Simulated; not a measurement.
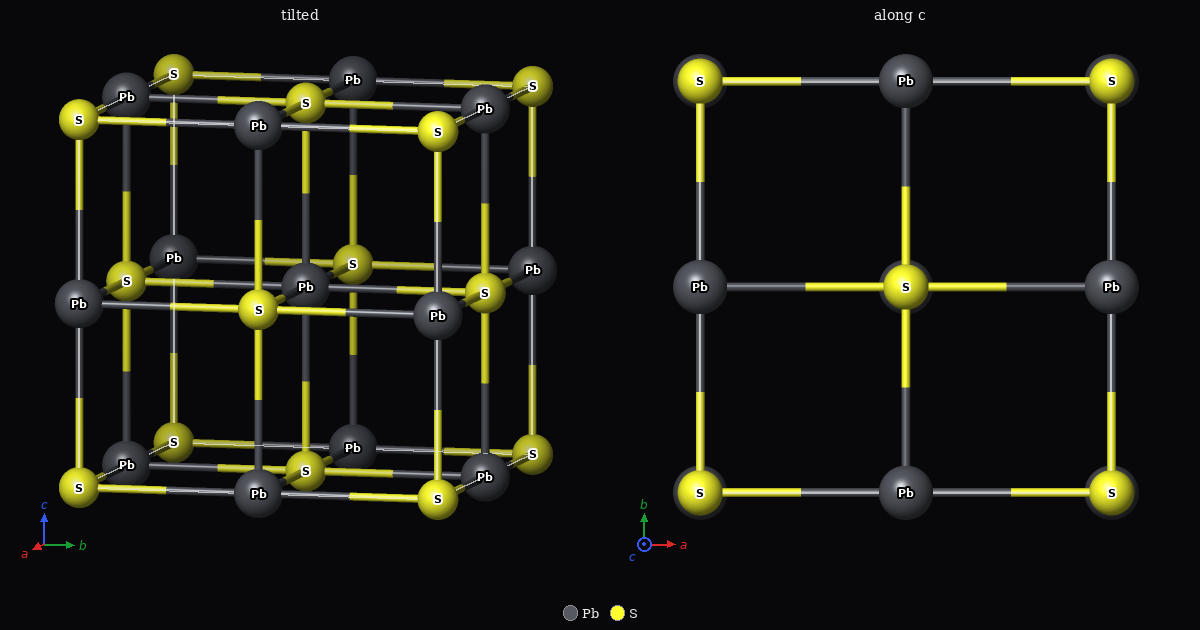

Ball-and-stick representation of a periodic structure, projected slightly off an axis and along the c axis. The box is the conventional unit cell; atoms on or close to its faces, edges and corners are drawn wherever they repeat.

PbS, rock salt (NaCl type), space group Fm-3m (No. 225), a = 5.935 Å, b = 5.935 Å, c = 5.935 Å, α = 90.00°, β = 90.00°, γ = 90.00°. Its origin is a structure as deposited in the Crystallography Open Database. Earlier steps of the study may have refined or changed the cell and positions. It was run through an electronic-structure code as a DFT input.

This one geometry was computed with an electronic-structure code (DFT, plane waves, PAW) at four levels of theory: LDA, PBE+D3(BJ) with spin-orbit coupling, r2SCAN and PBE+D3(BJ).

Which level gives the highest pressure at this volume, and what does that say about its equilibrium volume?

Answer. Highest: r2SCAN (1.2 GPa), which points to the largest equilibrium volume. Lowest, with the smallest volume: LDA (-2.7 GPa). Levels within 0.5 GPa of each other can't be told apart.

How does the band gap change with the level of theory?

Answer. PBE+D3(BJ) with spin-orbit coupling: a gap of 0.08 eV, direct; LDA: a gap of 0.24 eV, direct; PBE+D3(BJ): a gap of 0.36 eV, direct; r2SCAN: a gap of 0.62 eV, direct.

Collect the results in a table.

Answer.
| level | cutoff (eV) | k-mesh of the run's cell | gap (eV) | pressure (GPa) |
| --- | --- | --- | --- | --- |
| LDA | 420 | 8×8×6 | 0.24 | -2.7 |
| PBE+D3(BJ) with spin-orbit coupling | 420 | 8×8×6 | 0.08 | -0.5 |
| r2SCAN | 500 | 8×8×6 | 0.62 | 1.2 |
| PBE+D3(BJ) | 420 | 8×8×6 | 0.36 | 0.0 |

Gaps are taken on the k-mesh, the band path or extra points of each run.

Wall time of the runs with 4 atoms in the input: PBE+D3(BJ) single point, 63 s; LDA single point, 68 s; r2SCAN single point, 92 s; PBE+D3(BJ) single point with spin-orbit coupling, 2.5 min. They ran on one thread of Arm Neoverse V1. Launch command: `dft run input.yaml --threads 1 --pin off --max-ram 2560MiB --backend cpu --events-out ev --progress --plain --runs-dir out`. This isn't a like-for-like benchmark. The hosts were shared, so the times are rough. The program was a development build.
